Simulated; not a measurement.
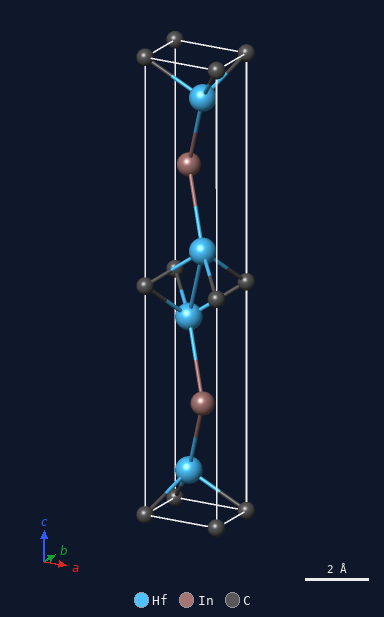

We look at a ball-and-stick model of the crystal slightly off an axis. One conventional unit cell is outlined, and atoms on its boundary appear in each equivalent place.

Which compound is drawn?

Hf2InC. The cell holds 4 Hf, 2 In, 2 C, counting shared atoms by their share.

What kind of lattice is this?

Primitive hexagonal.

Give the space group.

P6_3/mmc (No. 194), with Hf on 4f, In on 2d and C on 2a.

In how many dimensions do the bonds extend?

The bonds build a three-dimensional framework.

Origin of the cell: a structure listed in the Materials Project. Earlier steps of the study may have refined or changed the cell and positions. It was the input of a calculation with the program.

The PBE single point behind this (8 atoms in its input) took 12 s on one thread of Arm Neoverse V1, with a peak memory of 0.47 GiB. The host was shared with other jobs. The program was a development build.
